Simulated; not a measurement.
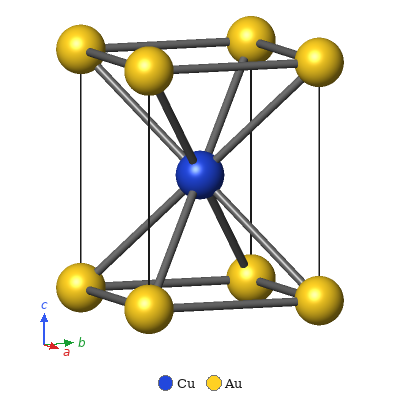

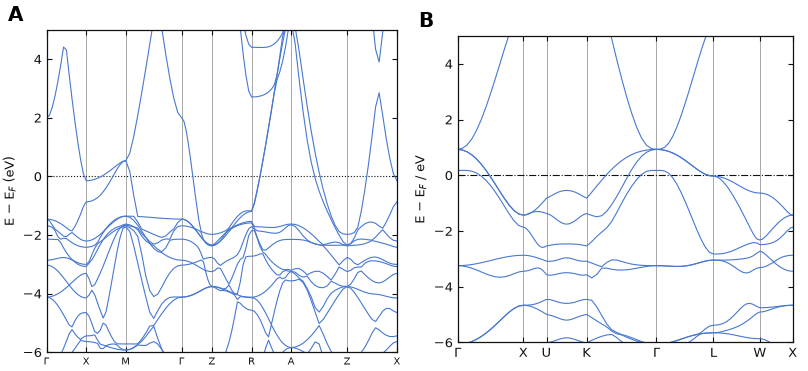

The first picture shows a structure, the second two computed band structures of different materials (energies from the Fermi level, put mid-gap where there is a gap). The structure was calculated with DFT, PBEsol, PAW with the program's default frozen-core files, scalar-relativistic, no spin polarisation.

### Which plot belongs to the structure shown?

A. The structure is CuAu, space group P4/mmm (No. 123), 2 atoms in the cell, and the calculation gives a metal. The other plot: B is AgO, space group F-43m (No. 216), 2 atoms in the cell (PBEsol, metal).

Of two timed runs behind this, the shorter took 15 s of wall time and the longer 24 s, on one thread of Arm Neoverse V1 or Intel Xeon 6975P-C (Granite Rapids). Shared hosts; development build.
